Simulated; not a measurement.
The structure in question:

```cif
data_structure
_symmetry_space_group_name_H-M 'P 63 m c'
_symmetry_Int_Tables_number 186
_cell_length_a 3.7258
_cell_length_b 3.7258
_cell_length_c 5.7220
_cell_angle_alpha 90.000
_cell_angle_beta 90.000
_cell_angle_gamma 120.000
_cell_volume 68.79
loop_
_atom_site_label
_atom_site_type_symbol
_atom_site_symmetry_multiplicity
_atom_site_Wyckoff_symbol
_atom_site_fract_x
_atom_site_fract_y
_atom_site_fract_z
_atom_site_occupancy
Al1 Al 2 a 0.00000 0.00000 0.47498 1
As1 As 2 b 0.66667 0.33333 0.77502 1
```

### Characterise the structure given above.

The solid is AlAs. The atoms follow space group P6_3mc (No. 186); the Bravais lattice is primitive hexagonal. Counting shared atoms by their share gives 2 Al, 2 As, or 4 atoms. Al is coordinated by six As in a distorted octahedral arrangement at 2.44 to 2.75 Å. Each As atom has six Al in a distorted trigonal prismatic arrangement at 2.44 to 2.75 Å around it. The bonds build a three-dimensional framework.

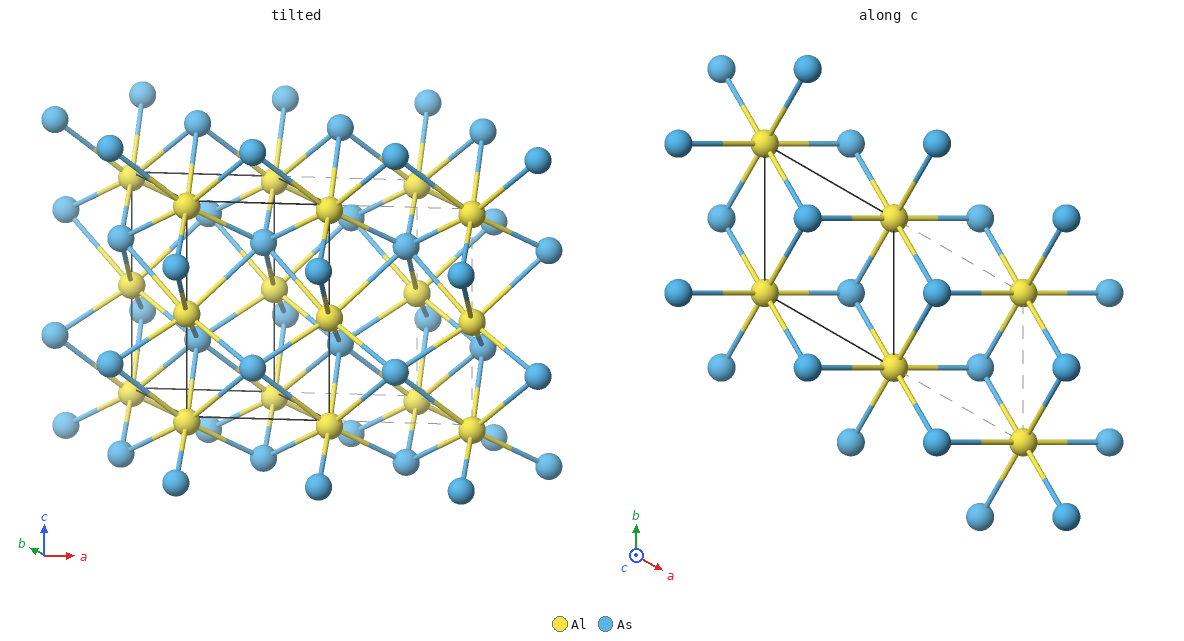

Ball-and-stick drawing of the structure, looking slightly off an axis and along the c axis. The drawing covers 2×1×1 cells, and the solid lines enclose one conventional unit cell. Some atoms of the next cells are drawn as well.

Starting structure: a structure listed in the Materials Project. The cell was then strained or its atoms displaced on purpose. A calculation with the program used it as input.

At this level of theory the cell isn't at rest (compressed, at 8 GPa and force components up to 0.9 eV/Å), so its distances can differ from those at equilibrium, the more so the softer the solid.

Run time: the PBEsol single point behind this (4 atoms in its input) needed 20 s of wall time on one thread (processor not recorded). The command was `dft run input.yaml --threads 1 --pin off --max-ram 1331MiB --backend cpu --events-out ev --progress --plain --runs-dir out`. The program was a development build.
